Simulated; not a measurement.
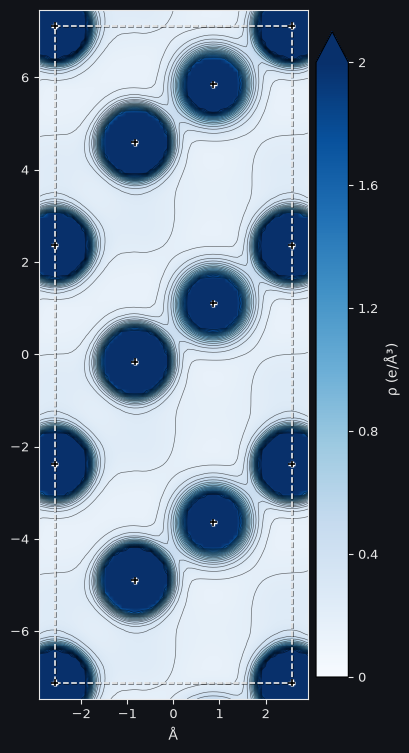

The valence pseudo-density on a plane through atoms (crosses mark nuclei in the plane).

Theory: DFT, PBE, plane-wave PAW, default files, scalar-relativistic, frozen cores.

Candidates:
A. Sr₃Ti₂O₇, a = 3.90 Å, b = 3.90 Å, c = 20.40 Å, α = 90.00°, β = 90.00°, γ = 90.00°. Space group I4/mmm; not relaxed (largest force 1.1 eV/Å); computed pressure about 4 GPa in this cell; computed without spin polarisation.
B. SiO₂, a = 4.68 Å, b = 4.68 Å, c = 6.31 Å, α = 90.00°, β = 90.00°, γ = 90.00°. Space group P4₁2₁2; computed pressure about 8 GPa in this cell.
C. Ti₃O, a = 5.14 Å, b = 5.14 Å, c = 14.24 Å, α = 90.00°, β = 90.00°, γ = 120.00°. Space group P312; a structure from a database of computed crystals, not necessarily the ambient phase; computed without spin polarisation.

**Which system is this?**

Candidate C: Ti₃O on the (010) plane of the conventional cell, which holds Ti and O. Ti–O (2.12 Å): ρ is about 0.44 e/Å³ halfway. Ti–Ti (2.83 Å): ρ at the midpoint is about 0.21 e/Å³.

Time and hardware: 3 timed runs behind this (inputs of 12 to 24 atoms) took 17 to 85 s of wall time each, on one thread of AMD EPYC 9R14 (Zen 4). The hosts were shared with other jobs. The program was a development build.
